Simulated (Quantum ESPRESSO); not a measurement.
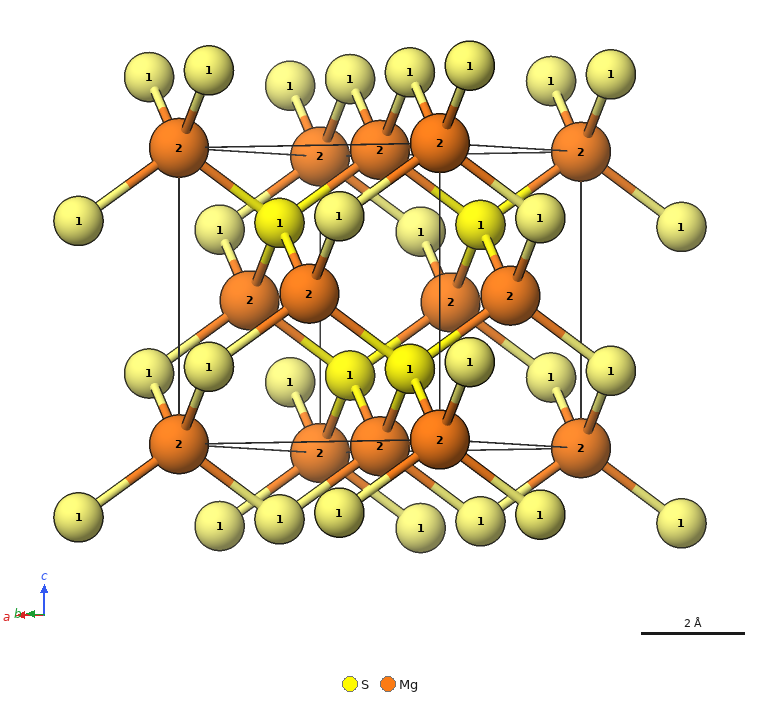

The input geometry (ball-and-stick view of the cell 4 times as large as that of the calculation, set on its symmetry axes, seen at an oblique angle; neighbours outside the cell are drawn fainter; atoms are numbered from 1 in the order of the input).

**Single-point calculation, with input and output: MgS**

System: MgS (2 atoms in the cell).
Method: Kohn-Sham DFT of a periodic cell, PBEsol, GBRV 1.5 PBEsol, no spin polarisation (Quantum ESPRESSO 7.5).

The structure derives from a Materials Project entry. The volume is scaled by 1.06.

### Output
```
This program is part of the open-source Quantum ESPRESSO suite
     for quantum simulation of materials; please cite
         "P. Giannozzi et al., J. Phys.:Condens. Matter 21 395502 (2009);
         "P. Giannozzi et al., J. Phys.:Condens. Matter 29 465901 (2017);
         "P. Giannozzi et al., J. Chem. Phys. 152 154105 (2020);
          URL
     in publications or presentations arising from this work. More details at

     Message from routine setup:
     using ibrav=0 with symmetry is DISCOURAGED, use correct ibrav instead

     K-points division:     npool     =       2
     Subspace diagonalization in iterative solution of the eigenvalue problem:
     a serial algorithm will be used

     G-vector sticks info
     --------------------
     sticks:   dense  smooth     PW     G-vecs:    dense   smooth      PW
     Sum        1483     745    223                37461    13323    2229

     Using Slab Decomposition

     bravais-lattice index     =            0
     lattice parameter (alat)  =       7.7199  a.u.
     unit-cell volume          =     325.3325 (a.u.)^3
     number of atoms/cell      =            2
     number of atomic types    =            2
     number of electrons       =        16.00
     number of Kohn-Sham states=           14
     kinetic-energy cutoff     =      45.0000  Ry
     charge density cutoff     =     360.0000  Ry
     scf convergence threshold =      4.0E-10
     mixing beta               =       0.5000
     number of iterations used =            8  plain     mixing
     Exchange-correlation= SLA  PW   PSX  PSC
                           (   1   4  10   8   0   0   0)

     celldm(1)=   7.719944  celldm(2)=   0.000000  celldm(3)=   0.000000
     celldm(4)=   0.000000  celldm(5)=   0.000000  celldm(6)=   0.000000

     crystal axes: (cart. coord. in units of alat)
               a(1) = (   0.000000   0.707107   0.707107 )
               a(2) = (   0.707107   0.000000   0.707107 )
               a(3) = (   0.707107   0.707107   0.000000 )

     reciprocal axes: (cart. coord. in units 2 pi/alat)
               b(1) = ( -0.707107  0.707107  0.707107 )
               b(2) = (  0.707107 -0.707107  0.707107 )
               b(3) = (  0.707107  0.707107 -0.707107 )

     PseudoPot. # 1 for S  read from file:
     s_pbesol_v1.4.uspp.F.UPF
     Pseudo is Ultrasoft + core correction, Zval =  6.0
     Generated by new atomic code, or converted to UPF format
     Using radial grid of  907 points,  6 beta functions with:
                l(1) =   0
                l(2) =   0
                l(3) =   1
                l(4) =   1
                l(5) =   2
                l(6) =   2
     Q(r) pseudized with  8 coefficients,  rinner =    1.300   1.300   1.300
                                                       1.300   1.300

     PseudoPot. # 2 for Mg read from file:
     mg_pbesol_v1.4.uspp.F.UPF
     Pseudo is Ultrasoft, Zval = 10.0
     Generated by new atomic code, or converted to UPF format
     Using radial grid of  821 points,  7 beta functions with:
                l(1) =   0
                l(2) =   0
                l(3) =   0
                l(4) =   1
                l(5) =   1
                l(6) =   2
                l(7) =   2
     Q(r) pseudized with  8 coefficients,  rinner =    1.200   1.200   1.200
                                                       1.200   1.200

     atomic species   valence    mass     pseudopotential
     S                 6.00    32.06000     S ( 1.00)
     Mg               10.00    24.30500     Mg( 1.00)

     24 Sym. Ops. (no inversion) found

   Cartesian axes

     site n.     atom                  positions (alat units)
         1        S      tau(   1) = (   0.3535534   0.3535534   0.3535534  )
         2        Mg     tau(   2) = (   0.0000000   0.0000000   0.0000000  )

     number of k points=    29  Fermi-Dirac smearing, width (Ry)=  0.0037
                       cart. coord. in units 2pi/alat
        k(    1) = (   0.0000000   0.0000000   0.0000000), wk =   0.0039062
        k(    2) = (   0.0883883   0.0883883  -0.0883883), wk =   0.0312500
        k(    3) = (   0.1767767   0.1767767  -0.1767767), wk =   0.0312500
        k(    4) = (   0.2651650   0.2651650  -0.2651650), wk =   0.0312500
        k(    5) = (  -0.3535534  -0.3535534   0.3535534), wk =   0.0156250
        k(    6) = (   0.1767767   0.0000000   0.0000000), wk =   0.0234375
        k(    7) = (   0.2651650   0.0883883  -0.0883883), wk =   0.0937500
        k(    8) = (   0.3535534   0.1767767  -0.1767767), wk =   0.0937500
        k(    9) = (  -0.2651650  -0.4419417   0.4419417), wk =   0.0937500
        k(   10) = (  -0.1767767  -0.3535534   0.3535534), wk =   0.0937500
        k(   11) = (  -0.0883883  -0.2651650   0.2651650), wk =   0.0937500
        k(   12) = (   0.0000000  -0.1767767   0.1767767), wk =   0.0468750
        k(   13) = (   0.3535534   0.0000000   0.0000000), wk =   0.0234375
        k(   14) = (   0.4419417   0.0883883  -0.0883883), wk =   0.0937500
        k(   15) = (  -0.1767767  -0.5303301   0.5303301), wk =   0.0937500
        k(   16) = (  -0.0883883  -0.4419417   0.4419417), wk =   0.0937500
        k(   17) = (   0.0000000  -0.3535534   0.3535534), wk =   0.0468750
        k(   18) = (   0.5303301  -0.0000000   0.0000000), wk =   0.0234375
        k(   19) = (  -0.0883883  -0.6187184   0.6187184), wk =   0.0937500
        k(   20) = (   0.0000000  -0.5303301   0.5303301), wk =   0.0468750
        k(   21) = (  -0.7071068   0.0000000   0.0000000), wk =   0.0117188
        k(   22) = (   0.3535534   0.1767767   0.0000000), wk =   0.0937500
        k(   23) = (  -0.2651650  -0.4419417   0.6187184), wk =   0.1875000
        k(   24) = (  -0.1767767  -0.3535534   0.5303301), wk =   0.0937500
        k(   25) = (  -0.1767767  -0.5303301   0.7071068), wk =   0.0937500
        k(   26) = (  -0.0883883  -0.4419417   0.6187184), wk =   0.1875000
        k(   27) = (   0.0000000  -0.3535534   0.5303301), wk =   0.0937500
        k(   28) = (  -0.7071068   0.1767767  -0.0000000), wk =   0.0468750
        k(   29) = (  -0.7071068   0.3535534   0.0000000), wk =   0.0234375

     Dense  grid:    37461 G-vectors     FFT dimensions: (  48,  48,  48)

     Smooth grid:    13323 G-vectors     FFT dimensions: (  36,  36,  36)

     Initial potential from superposition of free atoms

     starting charge      15.6997, renormalised to      16.0000
     Starting wfcs are    9 randomized atomic wfcs +    5 random wfcs

     Self-consistent Calculation

     iteration #  1     ecut=    45.00 Ry     beta= 0.50
     Davidson diagonalization with overlap
     ethr =  1.00E-02,  avg # of iterations =  8.0

     total energy              =    -149.29851064 Ry
     estimated scf accuracy    <       0.17812106 Ry

     iteration #  2     ecut=    45.00 Ry     beta= 0.50
     Davidson diagonalization with overlap
     ethr =  1.11E-03,  avg # of iterations =  2.0

     total energy              =    -149.33175573 Ry
     estimated scf accuracy    <       0.01058604 Ry

     iteration #  3     ecut=    45.00 Ry     beta= 0.50
     Davidson diagonalization with overlap
     ethr =  6.62E-05,  avg # of iterations =  5.2

     total energy              =    -149.33208578 Ry
     estimated scf accuracy    <       0.00186314 Ry

     iteration #  4     ecut=    45.00 Ry     beta= 0.50
     Davidson diagonalization with overlap
     ethr =  1.16E-05,  avg # of iterations =  2.8

     total energy              =    -149.33217884 Ry
     estimated scf accuracy    <       0.00008349 Ry

     iteration #  5     ecut=    45.00 Ry     beta= 0.50
     Davidson diagonalization with overlap
     ethr =  5.22E-07,  avg # of iterations =  3.6

     total energy              =    -149.33218913 Ry
     estimated scf accuracy    <       0.00000183 Ry

     iteration #  6     ecut=    45.00 Ry     beta= 0.50
     Davidson diagonalization with overlap
     ethr =  1.15E-08,  avg # of iterations =  4.0

     total energy              =    -149.33219016 Ry
     estimated scf accuracy    <       0.00000029 Ry

     iteration #  7     ecut=    45.00 Ry     beta= 0.50
     Davidson diagonalization with overlap
     ethr =  1.79E-09,  avg # of iterations =  2.1

     total energy              =    -149.33219025 Ry
     estimated scf accuracy    <       0.00000002 Ry

     iteration #  8     ecut=    45.00 Ry     beta= 0.50
     Davidson diagonalization with overlap
     ethr =  1.11E-10,  avg # of iterations =  1.8

     total energy              =    -149.33219025 Ry
     estimated scf accuracy    <          1.2E-09 Ry

     iteration #  9     ecut=    45.00 Ry     beta= 0.50
     Davidson diagonalization with overlap
     ethr =  7.27E-12,  avg # of iterations =  2.8

     End of self-consistent calculation

          k = 0.0000 0.0000 0.0000 (  1639 PWs)   bands (ev):

   -71.1621 -38.1219 -38.1219 -38.1219  -8.6080   2.4677   2.4677   2.4677
     5.4767  10.1606  10.1606  10.1606  13.0503  13.0503

          k = 0.0884 0.0884-0.0884 (  1678 PWs)   bands (ev):

   -71.1621 -38.1222 -38.1219 -38.1219  -8.5291   1.7987   2.4172   2.4172
     6.1386   9.9491  10.3278  10.3278  12.5973  12.5973

          k = 0.1768 0.1768-0.1768 (  1654 PWs)   bands (ev):

   -71.1621 -38.1228 -38.1220 -38.1220  -8.3260   0.6829   2.3029   2.3029
     7.0182   9.8960  10.3791  10.3791  12.6178  12.6178

          k = 0.2652 0.2652-0.2652 (  1655 PWs)   bands (ev):

   -71.1621 -38.1235 -38.1221 -38.1221  -8.1011  -0.1836   2.1980   2.1980
     7.2555  10.0582  10.0582  10.3690  13.8349  13.8349

          k =-0.3536-0.3536 0.3536 (  1676 PWs)   bands (ev):

   -71.1621 -38.1238 -38.1222 -38.1222  -8.0001  -0.5094   2.1569   2.1569
     7.2438   9.8995   9.8995  10.6019  14.7303  15.2492

          k = 0.1768 0.0000 0.0000 (  1667 PWs)   bands (ev):

   -71.1621 -38.1222 -38.1220 -38.1220  -8.5029   1.7911   2.2980   2.2980
     6.3599   9.6149  10.5548  10.5548  11.6534  13.3012

          k = 0.2652 0.0884-0.0884 (  1654 PWs)   bands (ev):

   -71.1621 -38.1226 -38.1221 -38.1221  -8.3410   0.9624   2.1417   2.1736
     7.1718   9.3277  10.3473  10.8442  11.6648  13.4480

          k = 0.3536 0.1768-0.1768 (  1660 PWs)   bands (ev):

   -71.1621 -38.1233 -38.1222 -38.1222  -8.1209   0.1045   1.9781   2.0408
     7.6293   9.3537  10.1587  10.6357  12.8279  14.3972

          k =-0.2652-0.4419 0.4419 (  1662 PWs)   bands (ev):

   -71.1621 -38.1237 -38.1223 -38.1223  -7.9740  -0.3619   1.7917   2.0440
     7.7241   9.1110  10.3214  10.9022  13.9196  15.2652

          k =-0.1768-0.3536 0.3536 (  1658 PWs)   bands (ev):

   -71.1621 -38.1236 -38.1224 -38.1222  -8.0076  -0.2578   1.7192   2.1477
     7.7966   9.2109  10.2618  10.7611  13.4933  14.8138

          k =-0.0884-0.2652 0.2652 (  1657 PWs)   bands (ev):

   -71.1621 -38.1231 -38.1223 -38.1221  -8.1956   0.3624   1.8157   2.3009
     7.6639   9.5873  10.0976  10.5013  12.0288  14.1349

          k = 0.0000-0.1768 0.1768 (  1650 PWs)   bands (ev):

   -71.1621 -38.1225 -38.1221 -38.1220  -8.4085   1.2037   2.0971   2.4173
     6.8892   9.6683  10.4197  10.5280  11.7369  13.0081

          k = 0.3536 0.0000 0.0000 (  1636 PWs)   bands (ev):

   -71.1621 -38.1228 -38.1222 -38.1222  -8.2334   0.7734   1.9327   1.9327
     7.3035   8.7239  10.5430  11.5893  11.5893  14.0385

          k = 0.4419 0.0884-0.0884 (  1659 PWs)   bands (ev):

   -71.1621 -38.1232 -38.1224 -38.1224  -8.0550   0.2672   1.6533   1.7968
     7.3211   8.6948  10.4406  11.8083  12.7552  14.8719

          k =-0.1768-0.5303 0.5303 (  1661 PWs)   bands (ev):

   -71.1621 -38.1235 -38.1226 -38.1224  -7.9075  -0.0576   1.2216   1.7966
     7.4789   9.1304  10.5698  11.4665  13.5451  15.3917

          k =-0.0884-0.4419 0.4419 (  1658 PWs)   bands (ev):

   -71.1621 -38.1235 -38.1228 -38.1223  -7.8902  -0.0409   0.9396   1.9312
     7.9034   9.2259  10.8180  11.1474  13.5129  13.5416

          k = 0.0000-0.3536 0.3536 (  1658 PWs)   bands (ev):

   -71.1621 -38.1233 -38.1227 -38.1222  -8.0150   0.1474   1.1508   2.1385
     8.5421   8.9172  10.0922  10.9224  12.2039  15.1495

          k = 0.5303-0.0000 0.0000 (  1664 PWs)   bands (ev):

   -71.1621 -38.1235 -38.1225 -38.1225  -7.9371   0.0473   1.6142   1.6142
     6.6431   8.1442  11.7980  13.0071  13.0071  15.1707

          k =-0.0884-0.6187 0.6187 (  1660 PWs)   bands (ev):

   -71.1621 -38.1236 -38.1227 -38.1225  -7.8360  -0.0858   1.2643   1.5772
     6.6368   8.3237  11.9932  13.0355  13.7118  15.6681

          k = 0.0000-0.5303 0.5303 (  1666 PWs)   bands (ev):

   -71.1621 -38.1235 -38.1229 -38.1225  -7.8168   0.0922   0.7037   1.7002
     7.1365   9.1412  11.5583  12.2677  12.8729  14.2313

          k =-0.7071 0.0000 0.0000 (  1660 PWs)   bands (ev):

   -71.1621 -38.1237 -38.1226 -38.1226  -7.8047  -0.2146   1.4929   1.4929
     6.2236   7.9171  12.9320  14.1510  14.1510  15.8971

          k = 0.3536 0.1768 0.0000 (  1660 PWs)   bands (ev):

   -71.1621 -38.1230 -38.1224 -38.1222  -8.1695   0.4833   1.6729   2.1106
     7.8011   9.0833   9.8348  11.3386  11.8763  14.4437

          k =-0.2652-0.4419 0.6187 (  1654 PWs)   bands (ev):

   -71.1621 -38.1234 -38.1226 -38.1223  -7.9838   0.0208   1.3395   1.9455
     8.1692   8.9195  10.0361  11.2115  12.9275  15.4042

          k =-0.1768-0.3536 0.5303 (  1644 PWs)   bands (ev):

   -71.1621 -38.1235 -38.1226 -38.1223  -7.9019  -0.1760   1.2378   1.8572
     8.2865   8.6384  10.7799  11.0471  13.4136  14.8285

          k =-0.1768-0.5303 0.7071 (  1662 PWs)   bands (ev):

   -71.1621 -38.1234 -38.1226 -38.1225  -7.9132   0.0649   1.3135   1.6069
     7.2640   8.7532  10.5634  12.5371  13.1472  15.7055

          k =-0.0884-0.4419 0.6187 (  1658 PWs)   bands (ev):

   -71.1621 -38.1234 -38.1229 -38.1225  -7.8300   0.0918   0.8606   1.5256
     7.5762   9.3143  10.5449  11.7780  13.4958  15.1388

          k = 0.0000-0.3536 0.5303 (  1655 PWs)   bands (ev):

   -71.1621 -38.1234 -38.1229 -38.1224  -7.8609   0.1474   0.7554   1.6958
     8.0413   9.3320  10.2320  11.5662  13.3102  14.0717

          k =-0.7071 0.1768-0.0000 (  1662 PWs)   bands (ev):

   -71.1621 -38.1236 -38.1227 -38.1226  -7.8011  -0.0460   1.1850   1.3483
     6.8696   8.5779  11.9882  12.2084  14.2874  15.8348

          k =-0.7071 0.3536 0.0000 (  1648 PWs)   bands (ev):

   -71.1621 -38.1234 -38.1230 -38.1226  -7.7975   0.2621   0.7500   1.2189
     7.8074   9.9467  10.4147  10.6349  14.4604  15.6778

     the Fermi energy is     4.0138 ev

!    total energy              =    -149.33219025 Ry
     estimated scf accuracy    <          7.8E-11 Ry
     smearing contrib. (-TS)   =      -0.00000000 Ry
     internal energy E=F+TS    =    -149.33219025 Ry

     The total energy is F=E-TS. E is the sum of the following terms:
     one-electron contribution =    -116.79221881 Ry
     hartree contribution      =      58.39384424 Ry
     xc contribution           =     -25.00629250 Ry
     ewald contribution        =     -65.92752319 Ry

     convergence has been achieved in   9 iterations

     Forces acting on atoms (cartesian axes, Ry/au):

     atom    1 type  1   force =    -0.00000000    0.00000000    0.00000000
     atom    2 type  2   force =     0.00000000    0.00000000    0.00000000

     Total force =     0.000000     Total SCF correction =     0.000000

     Computing stress (Cartesian axis) and pressure

          total   stress  (Ry/bohr**3)                   (kbar)     P=      -34.16
  -0.00023225  -0.00000000   0.00000000          -34.16       -0.00        0.00
  -0.00000000  -0.00023225  -0.00000000           -0.00      -34.16       -0.00
   0.00000000  -0.00000000  -0.00023225            0.00       -0.00      -34.16

=------------------------------------------------------------------------------=
   JOB DONE.
=------------------------------------------------------------------------------=
```

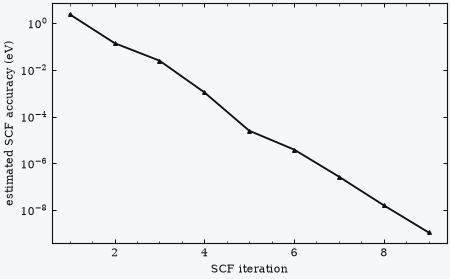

Convergence of the self-consistent field: estimated SCF accuracy against the iteration. The field takes 9 iterations in all.

The run was set up as follows.

### The input
```
&CONTROL
  calculation = 'scf'
  prefix = 'pwscf'
  outdir = './tmp'
  pseudo_dir = './pseudo'
  tprnfor = .true.
  tstress = .true.
  disk_io = 'nowf'
/
&SYSTEM
  ibrav = 0
  nat = 2
  ntyp = 2
  ecutwfc = 45
  ecutrho = 360
  nbnd = 14
  occupations = 'smearing'
  smearing = 'fd'
  degauss = 0.00367493
/
&ELECTRONS
  conv_thr = 4d-10
  electron_maxstep = 120
  mixing_beta = 0.5
/
ATOMIC_SPECIES
S     32.0600 s_pbesol_v1.4.uspp.F.UPF
Mg    24.3050 mg_pbesol_v1.4.uspp.F.UPF
CELL_PARAMETERS angstrom
   0.0000000000    2.8886855272    2.8886855272
   2.8886855272    0.0000000000    2.8886855272
   2.8886855272    2.8886855272    0.0000000000
ATOMIC_POSITIONS crystal
S      0.2500000000    0.2500000000    0.2500000000
Mg     0.0000000000    0.0000000000    0.0000000000
K_POINTS automatic
8 8 8 0 0 0
```

Run as:
```bash
OMP_NUM_THREADS=1 mpirun -n 2 pw.x -nk 2 -in pw.in > pw.out
```

### Key numbers

| quantity | value |
| --- | --- |
| outcome | converged |
| space group (tolerance 0.01 Å) | F-43m (216) |
| electrons treated | 16 |
| free energy | −2031.7680 eV |
| Fermi energy | 4.014 eV |
| gap on the k-point mesh | 3.01 eV |
| pressure | −3.42 GPa |
| largest force (length of the vector) | under 0.001 eV/Å |
| hardware | 2 threads of Intel Xeon @ 2.50GHz (Skylake/Cascade Lake), 32 GiB of memory available, shared host |
| wall time | 17 s (CPU time 34 s) |
| peak memory | 0.26 GiB |
